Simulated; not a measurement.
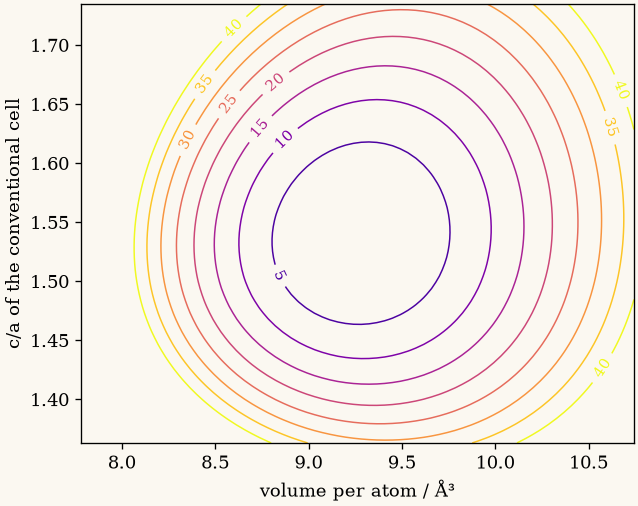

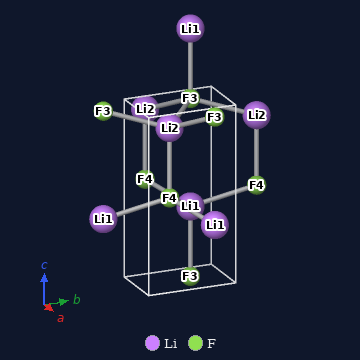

Energy landscape of LiF (P6_3mc, No. 186; 4 atoms in the cell). The energy is mapped over volume and the cell's shape. Coordinates scanned: (1) volume per atom; (2) c/a of the conventional cell. Nothing is relaxed (fractional coordinates fixed). Grid: 11 × 11 points. Points are written as (first, second). All energies are given in meV/atom relative to the lowest grid point. Level of theory: DFT LDA, scalar-relativistic, plane waves, PAW. Settings: cutoff 520 eV, k-mesh 9×9×6 in the order of the run's cell vectors, gaussian smearing 0.05 eV, no spin polarisation.

In the figure: contour lines labelled in meV/atom (none above 40). Between grid points the surface is interpolated. The second picture is the structure at the lowest point

> Summarise what can be read from the map.

The lowest grid point is at (9.261 Å³, 1.538). It is the only kind of minimum in the scanned range. The highest grid point, (7.780 Å³, 1.735), lies 114 meV/atom above the lowest. Round the minimum the two coordinates are weakly coupled (coupling −0.05 in units of the two stiffnesses). The gap on the k-mesh is 7.8 eV at the lowest point and runs from 7.0 to 9.0 eV over the map.

Each point was launched as `dft run input.yaml --threads 1 --pin off --max-ram 2048MiB --backend cpu --events-out ev --progress --plain --runs-dir out`. Time for the 121 points that were run: 110 s on 1 thread of AMD EPYC 9R45 (Zen 5), with other jobs on the host.
